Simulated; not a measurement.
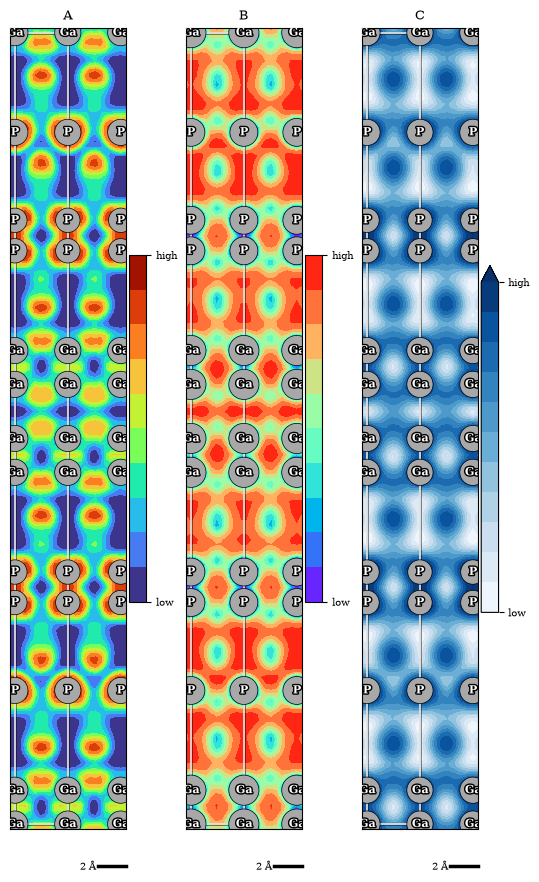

GaP: 3 fields on the (010) plane of the conventional cell, with unlabelled colour scales. Grey discs cover the atomic cores.

Space group R-3m; a point of a scan over the structure, not its minimum; a cell that goes back to a database of computed crystals (as listed there, or changed since), not necessarily the ambient phase; not relaxed (largest force 0.3 eV/Å); PAW files of the earlier set (soft_1).

All numbers below come from DFT PBEsol, scalar-relativistic, plane waves, PAW.

> Which field does each panel show? The fields are: electron localisation function, electrostatic potential energy of an electron and valence pseudo-density.

Panel A: electron localisation function. Panel B: electrostatic potential energy of an electron (low next to the atoms, rising into the space between them). Panel C: valence pseudo-density. From the grid: P–P (2.21 Å): ρ is about 0.75 e/Å³ halfway; the ELF peaks at about 0.90 between the atoms. Ga–Ga (2.45 Å): ρ at the midpoint is about 0.43 e/Å³; the ELF peaks at about 0.70 between the atoms.

Cost: the PBEsol single point behind this (12 atoms in its input) needed 60 s of wall time on 2 threads of Arm Neoverse N1, with a peak memory of 0.79 GiB. The command was `dft run input.yaml --threads 2 --pin off --max-ram 4096MiB --backend cpu --events-out ev --progress --plain --runs-dir out`. The host was shared with other jobs. The program was a development build.
